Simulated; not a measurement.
Start from this file.

```cif
data_structure
_symmetry_space_group_name_H-M 'F -4 3 m'
_symmetry_Int_Tables_number 216
_cell_length_a 5.9192
_cell_length_b 5.9192
_cell_length_c 5.9192
_cell_angle_alpha 90.000
_cell_angle_beta 90.000
_cell_angle_gamma 90.000
_cell_volume 207.39
loop_
_atom_site_label
_atom_site_type_symbol
_atom_site_symmetry_multiplicity
_atom_site_Wyckoff_symbol
_atom_site_fract_x
_atom_site_fract_y
_atom_site_fract_z
_atom_site_occupancy
In1 In 4 a 0.00000 0.00000 0.00000 1
P1 P 4 c 0.25000 0.75000 0.75000 1
```

Work out the structure from the coordinates.

The formula is InP. The atoms follow space group F-43m (No. 216); the Bravais lattice is face-centred cubic. It belongs to the family called zinc blende (sphalerite type). Content of the cell: 4 In, 4 P (Z = 4). Each In atom has four P in a tetrahedral arrangement at 2.56 Å around it. P is coordinated by four In in a tetrahedral arrangement at 2.56 Å. The bonds build a three-dimensional framework.

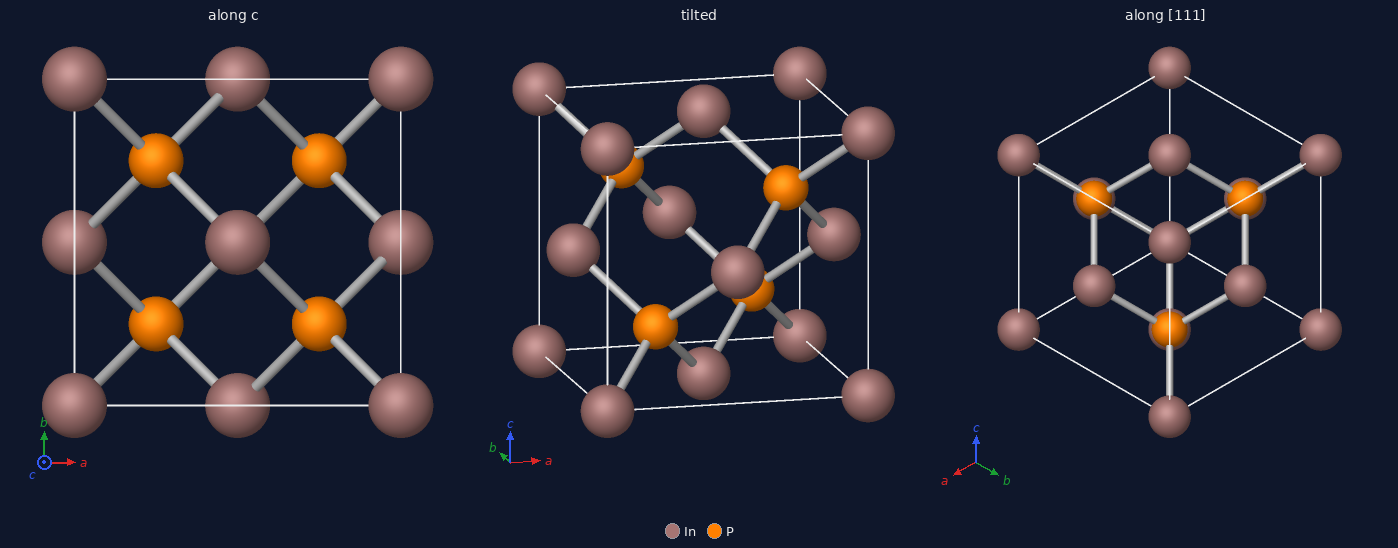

Crystal structure, ball-and-stick style, seen along the c axis, slightly off an axis and along [111]. The parallelepiped is the conventional unit cell.

The initial geometry was a structure as deposited in the Crystallography Open Database. It was relaxed with DFT LDA, scalar-relativistic, plane waves, PAW under a constraint or pressure on the cell, so some stress remains.

The LDA cell relaxation behind this (2 atoms in its input) took 15 s on one thread of Intel Xeon at 2.7 GHz, with a peak memory of 0.37 GiB. Launch command: `dft run input.yaml --threads 1 --pin off --max-ram 3072MiB --backend cpu --events-out ev --progress --plain --runs-dir out`. The host was shared, and the program was a development build.
